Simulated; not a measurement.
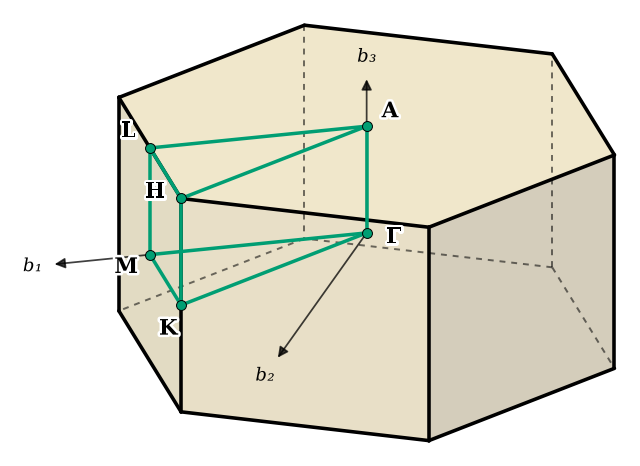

Crystal: SrMg2Sb2, coordinates from a relaxation with DFT, PAW plane waves, pbe. The figure shows the first Brillouin zone with its special points and a band path. All values are computed from the atomic coordinates in the standard setting (tolerance 0.002 Å).

Labels and path follow the convention of Hinuma et al. (2017), as computed by seekpath; the arrows show the directions of the reciprocal primitive vectors b₁, b₂, b₃.

Q: What lattice type do the shape and the labels point to?

A: A primitive hexagonal lattice (hP; extended symbol hP2). The zone is a hexagonal prism in its combinatorial type: 8 faces (6 with 4 edges, 2 with 6 edges), 18 edges, 12 vertices.

Q: Write the standard path through the labelled points.

A: Γ–M–K–Γ–A–L–H–A | L–M | H–K

Timing: the run behind this (5 atoms in its input) needed 59 s (wall time) on 2 threads of Arm Neoverse N1, with a peak memory of 0.52 GiB. The host was shared, and the program was a development build.
